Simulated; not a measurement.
Input structure:

```
Mn Rh
1.0
     3.04400    0.00000    0.00000
     0.00000    3.04400    0.00000
     0.00000    0.00000    3.04400
Mn Rh
1 1
Cartesian
  0.0000 0.0000 0.0000
  1.5220 1.5220 1.5220
```

> Summarise the structure in words.

Formula: MnRh. Its lattice is primitive cubic, its space group Pm-3m (No. 221). The prototype is caesium chloride (CsCl, B2) type. One cell contains 1 Mn, 1 Rh, 2 atoms in all. Each Mn has eight Rh in a cubic arrangement at 2.64 Å. The coordination shell of Rh holds eight Mn in a cubic arrangement at 2.64 Å. Not all metal-metal contacts are counted. The bonds build a three-dimensional framework.

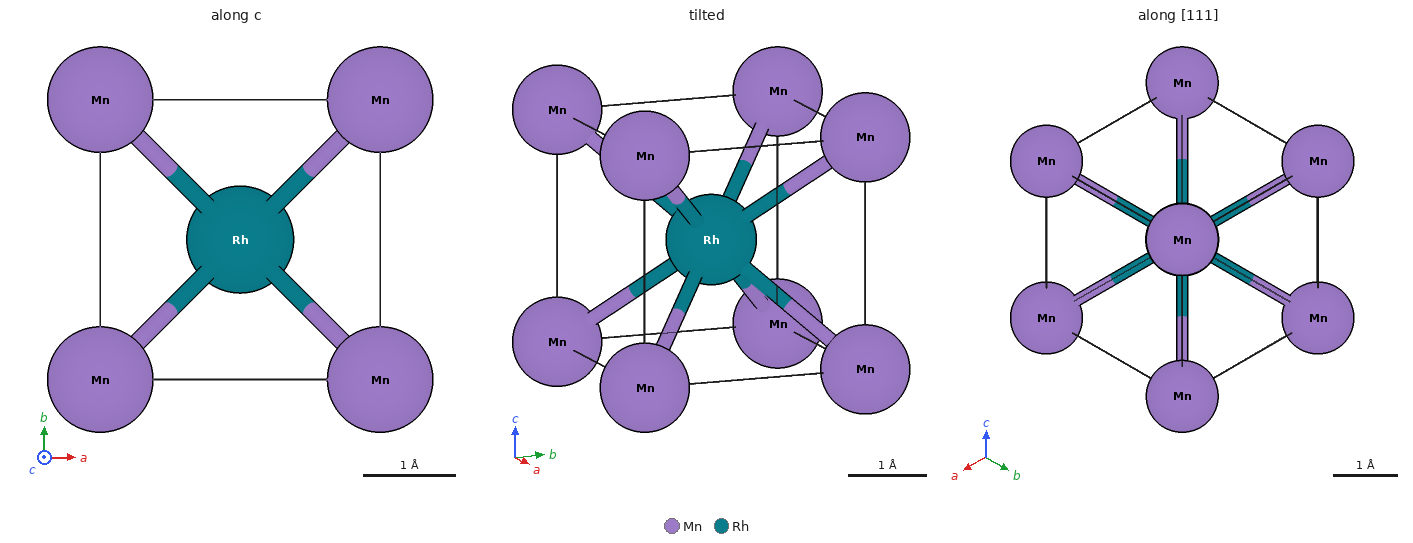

Structure drawing (ball-and-stick), viewed along the c axis, slightly off an axis and along [111]. Atoms at the boundary of the conventional unit cell (the box) are drawn once for each face, edge or corner they touch.

Its origin is a structure as deposited in the Crystallography Open Database. Earlier steps of the study may have refined or changed the cell and positions. The program was used for an electronic-structure calculation on it.

Run time: the run behind this (4 atoms in its input) took 1.8 min (wall time) on 2 threads of Arm Neoverse V1, with a peak memory of 0.92 GiB. The command was `dft run input.yaml --threads 2 --pin off --max-ram 6144MiB --backend cpu --events-out ev --progress --plain --runs-dir out`. The host was shared, so the time is rough. The program was a development build.
